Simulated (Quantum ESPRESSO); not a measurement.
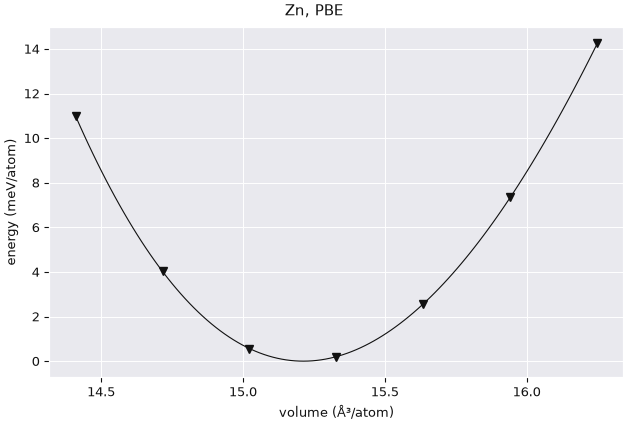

The plot gives the computed energy against volume for Zn, space group P6_3/mmc (No. 194).

Cell as given: a = 2.670 Å, b = 2.670 Å, c = 4.966 Å, α = 90.00°, β = 90.00°, γ = 120.00°; 2 atoms.

How it was computed, with Quantum ESPRESSO 7.5: plane-wave DFT, no spin polarisation; energies at scaled volumes of the given cell, shape and fractions fixed, counted from the fit's minimum, third-order Birch-Murnaghan fit. Level: PBE.

```tsv
setting	value
k mesh	11×11×6
occupations	Fermi–Dirac
smearing width	0.05 eV
potentials	SSSP 1.3 efficiency PBE
wave cutoff	748.3 eV
density cutoff	5987 eV
```

Question: Give the fitted equation-of-state parameters.

Answer: A third-order Birch–Murnaghan fit gives V0 = 15.21 Å³/atom, B0 = 74.2 GPa and B′ = 5.2.

Keep in mind: the atomic fractions, and in a volume scan the shape, are frozen while scaling, which makes layered, chain and framework solids too stiff.

A run of the PBE equation of state behind this (2 atoms in its input) needed 4.5 min of wall time on one thread of Arm Neoverse V1. The command was `OMP_NUM_THREADS=1 pw.x -in pw.in > pw.out`. The host was shared, so the time is rough.
